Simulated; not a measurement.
Cs$_{2}$InAgCl$_{6}$: several calculations on one system

Part 1: Relaxation

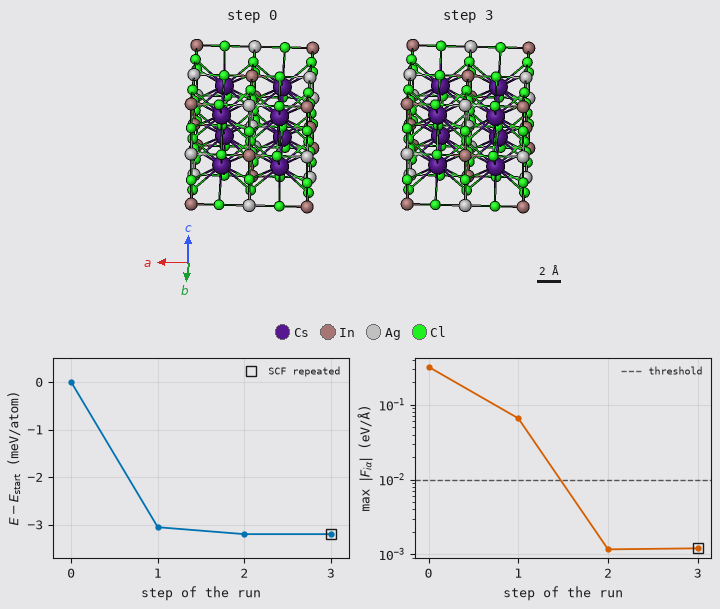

First and last geometry of a relaxation of a crystal of Cs₂InAgCl₆ (set up in Fm-3m), with the history of the run. A ball-and-stick model of the conventional cell (4 times the calculation's cell), seen from a free direction. Lengths and directions refer to the drawn axes.

Case: the database's cell, atoms relaxed.

All numbers below come from DFT PBEsol, scalar-relativistic, plane waves, PAW.

Input
```yaml
crystal:
  lattice:
    - [0.0, 5.2345, 5.2345]
    - [5.2345, 0.0, 5.2345]
    - [5.2345, 5.2345, 0.0]
  atoms:
    - { symbol: Cs, position: [0.25, 0.25, 0.25] }
    - { symbol: Cs, position: [0.75, 0.75, 0.75] }
    - { symbol: In, position: [0.0, 0.0, 0.0] }
    - { symbol: Ag, position: [0.5, 0.5, 0.5] }
    - { symbol: Cl, position: [0.76021, 0.23979, 0.23979] }
    - { symbol: Cl, position: [0.23979, 0.76021, 0.23979] }
    - { symbol: Cl, position: [0.23979, 0.76021, 0.76021] }
    - { symbol: Cl, position: [0.76021, 0.23979, 0.76021] }
    - { symbol: Cl, position: [0.23979, 0.23979, 0.76021] }
    - { symbol: Cl, position: [0.76021, 0.76021, 0.23979] }
basis:
  ecutwfc: 420
kpoints:
  mp_grid: { grid: [6, 6, 6] }
hamiltonian:
  xc: pbesol
scf:
  occupations: { method: gaussian, width: 0.02 }
output:
  forces: true
  stress: true
  eigenvalues: true
relax:
  adjacent_minimum: "off"
  f_tol: 0.01
  max_steps: 40
```

Run as
```bash
dft run input.yaml --threads 2 --pin off --max-ram 5120MiB --backend cpu --events-out ev --progress --plain --runs-dir out
```

Read the history and describe the run.

It converged. The largest moves, 0.034 Å, are those of Cl5, Cl6, Cl7, Cl8, Cl9 and Cl10. Cl9 goes along +c. Ag and Cs and In stay in place. The cell stays as it was. Among the contacts that change: In3–Cl10 2.510 → 2.544 Å, Ag4–Cl10 2.724 → 2.690 Å. The space group stays Fm-3m (No. 225). The energy falls by 3.2 meV per atom in 2 accepted moves (3 points after the start). The largest force component goes from 0.32 to 0.0012 eV/Å. 1 step only repeated the SCF at the same geometry.

Part 2: Relaxation

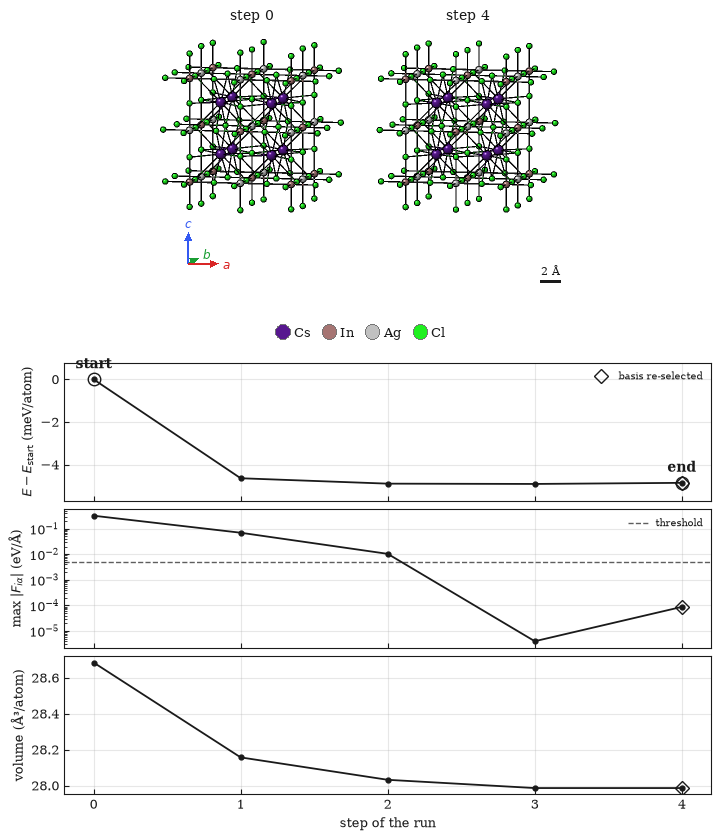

First and last geometry of a relaxation of solid Cs2InAgCl6 (set up in Fm-3m), with the history of the run. The picture is a ball-and-stick view of the conventional cell (4 times the calculation's cell), seen slightly off an axis. Lengths and directions refer to the drawn axes.

Computed with an electronic-structure code, DFT PBEsol, scalar-relativistic, plane waves, PAW.

Input
```yaml
crystal:
  lattice:
    - [0.0, 5.2345, 5.2345]
    - [5.2345, 0.0, 5.2345]
    - [5.2345, 5.2345, 0.0]
  atoms:
    - { symbol: Cs, position: [0.25, 0.25, 0.25] }
    - { symbol: Cs, position: [0.75, 0.75, 0.75] }
    - { symbol: In, position: [0.0, 0.0, 0.0] }
    - { symbol: Ag, position: [0.5, 0.5, 0.5] }
    - { symbol: Cl, position: [0.76021, 0.23979, 0.23979] }
    - { symbol: Cl, position: [0.23979, 0.76021, 0.23979] }
    - { symbol: Cl, position: [0.23979, 0.76021, 0.76021] }
    - { symbol: Cl, position: [0.76021, 0.23979, 0.76021] }
    - { symbol: Cl, position: [0.23979, 0.23979, 0.76021] }
    - { symbol: Cl, position: [0.76021, 0.76021, 0.23979] }
basis:
  ecutwfc: 420
kpoints:
  mp_grid: { grid: [6, 6, 6] }
hamiltonian:
  xc: pbesol
scf:
  occupations: { method: gaussian, width: 0.02 }
output:
  forces: true
  stress: true
  eigenvalues: true
relax:
  adjacent_minimum: "off"
  f_tol: 0.005
  max_steps: 80
  cell: { stress_tol: 0.05 }
```

Launched with:
```bash
dft run input.yaml --threads 2 --pin off --max-ram 5120MiB --backend cpu --events-out ev --progress --plain --runs-dir out
```

Question: Did the run converge, and what did it change?

Answer: It converged. The energy falls by 4.9 meV per atom in 3 accepted moves (4 points after the start). The largest force component goes from 0.32 to under 0.0001 eV/Å. The pressure goes from −0.28 to 0.00 GPa. At 1 point the geometry stayed and the basis and grid were re-selected for the new cell (energy shift of 0.1 meV per atom at most each time). The largest moves relative to the cell, 0.042 Å, are those of Cl5, Cl6, Cl7, Cl8, Cl9 and Cl10. Cl8 goes along −b. Cs and Ag and In stay in place. The volume changes by −2.4 %, with a = b = c 10.469 → 10.383 Å (−0.8 %). Among the contacts that change: Ag4–Cl10 2.724 → 2.660 Å, Cs1–Cl10 3.703 → 3.672 Å, In3–Cl10 2.510 → 2.532 Å. The space group stays Fm-3m (No. 225). Cost: 50 s on 2 threads of Intel(R) Xeon(R) Platinum 8259CL CPU @ 2.50GHz (Skylake/Cascade Lake), with other jobs on the host, peak memory 0.81 GiB.

Part 3: A change

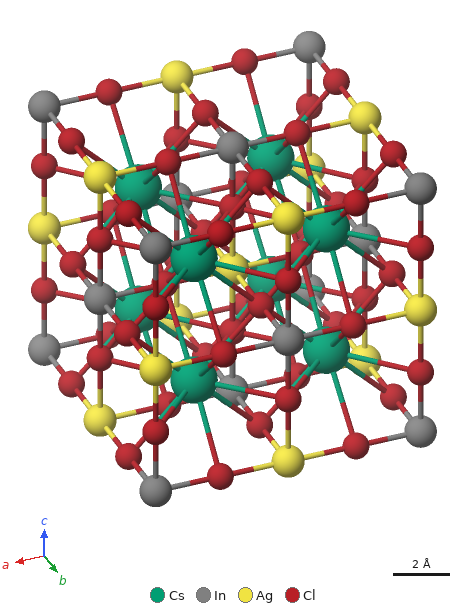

The starting point is a crystal of Cs2InAgCl6 (set up in Fm-3m). Style: ball-and-stick. Shown: the conventional cell (4 times the calculation's cell), from a free direction. Lengths and directions refer to the drawn axes.

Method: DFT PBEsol, scalar-relativistic, plane waves, PAW. (plane-wave cutoff 420 eV; k-point mesh 6 × 6 × 6; occupations gaussian; smearing width 0.02 eV; no spin polarisation)

Change: The volume is changed by −6.0 %. The atoms are relaxed in that cell.

Input file:
```yaml
crystal:
  lattice:
    - [0.0, 5.0856708787, 5.0856708787]
    - [5.0856708787, 0.0, 5.0856708787]
    - [5.0856708787, 5.0856708787, 0.0]
  atoms:
    - { symbol: Cs, position: [0.25, 0.25, 0.25] }
    - { symbol: Cs, position: [0.75, 0.75, 0.75] }
    - { symbol: In, position: [0.0, 0.0, 0.0] }
    - { symbol: Ag, position: [0.5, 0.5, 0.5] }
    - { symbol: Cl, position: [0.7552029345, 0.2447970655, 0.2447970655] }
    - { symbol: Cl, position: [0.2447970655, 0.7552029345, 0.2447970655] }
    - { symbol: Cl, position: [0.2447970655, 0.7552029345, 0.7552029345] }
    - { symbol: Cl, position: [0.7552029345, 0.2447970655, 0.7552029345] }
    - { symbol: Cl, position: [0.2447970655, 0.2447970655, 0.7552029345] }
    - { symbol: Cl, position: [0.7552029345, 0.7552029345, 0.2447970655] }
basis:
  ecutwfc: 420
kpoints:
  mp_grid: { grid: [6, 6, 6] }
hamiltonian:
  xc: pbesol
scf:
  occupations: { method: gaussian, width: 0.02 }
output:
  forces: true
  stress: true
  eigenvalues: true
relax:
  adjacent_minimum: "off"
  f_tol: 0.01
  max_steps: 30
```

Run as
```bash
dft run input.yaml --threads 2 --pin off --max-ram 5120MiB --backend cpu --events-out ev --progress --plain --runs-dir out
```

What does the calculation give for the changed structure?

The energy rises by 11.7 meV per atom. Pressure: 0.0 GPa before, 2.4 GPa after. The drawn cell changes as follows: a = b = c 10.383 → 10.171 Å (−2.0 %); the volume changes by −6.0 %. The largest moves relative to the cell, 0.018 Å, are those of Cl5, Cl6, Cl7, Cl8, Cl9 and Cl10. Cl7 goes along −a. Cs and In and Ag stay in place. Some distances before and after: Cl–Cs 3.672 → 3.596 Å, Ag–Cl 2.660 → 2.587 Å, Cl–In 2.532 → 2.499 Å. The space group stays Fm-3m (No. 225).

The changed structure in the same view:

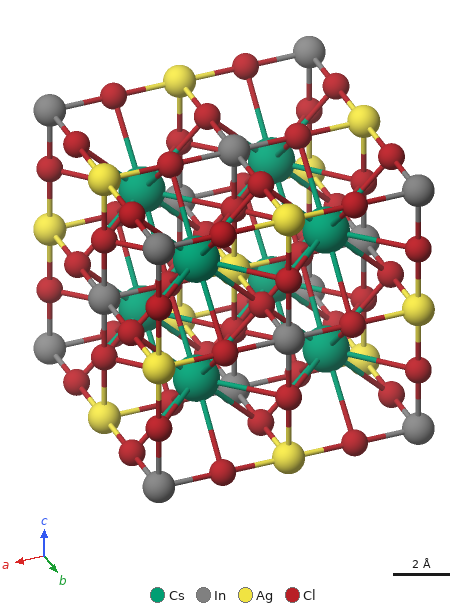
